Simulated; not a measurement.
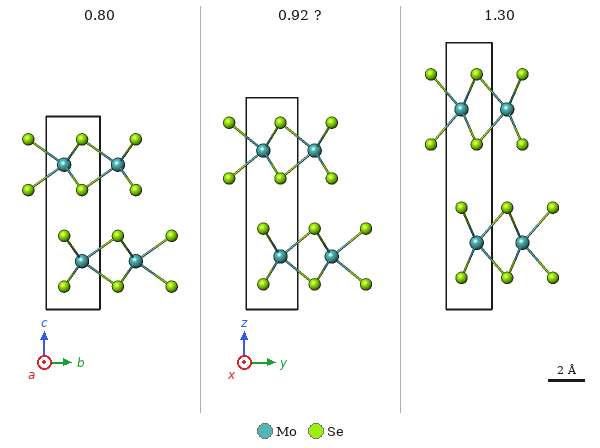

Energy scan for solid MoSe₂ (P6_3/mmc), in which the ratio of the cell's length along z to its lengths across, counted as 1 for the reference, is changed at fixed volume (a c/a path), with the atoms kept at their fractional coordinates. x, y and z are the Cartesian axes of the input. A ball-and-stick model of the cell of the calculation, repeated 2 × 2 × 1 with one cell outlined, seen along the a axis.

Method: DFT PBE+D3(BJ), scalar-relativistic, plane waves, PAW. (plane-wave cutoff 420 eV; k-point mesh 12 × 12 × 4; occupations gaussian; smearing width 0.05 eV; no spin polarisation). Energies (free energies at the smearing named) are counted from the relaxed crystal.

| axial ratio over its reference value | energy change (meV/atom) |
| --- | --- |
| 0.80 | 295 |
| 0.85 | 161 |
| 0.92 | ? |
| 0.96 | 10 |
| 1.00 | 0 |
| 1.05 | 16 |
| 1.10 | 59 |
| 1.20 | 219 |
| 1.30 | 448 |

Fill in the missing row.

A straight line between the two neighbours gives 65 meV/atom. A cubic through the four nearest rows (0.80, 0.85, 0.96, 1.00) gives, with Lagrange weights, (−0.1400)(295) + (0.4655)(161) + (0.9545)(10) + (−0.2800)(0) = 43 meV/atom. The calculation gives 44 meV/atom, so the cubic is 1 meV/atom too low and the straight line 21 meV/atom too high, as the curve bends upwards here.

The whole profile:

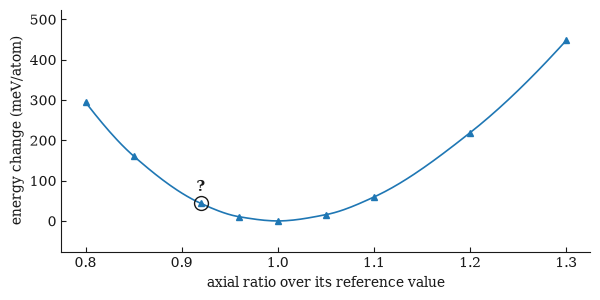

Time and hardware: 9 of the runs behind this (PBE+D3(BJ) single point; inputs of 6 atoms) took 5.5 to 6.1 s of wall time each (median 5.8 s), on one thread of AMD EPYC 9R45 (Zen 5). Launch command: `dft run input.yaml --threads 1 --pin off --max-ram 2560MiB --backend cpu --events-out ev --progress --plain --runs-dir out`. The hosts were shared, and the program was a development build.
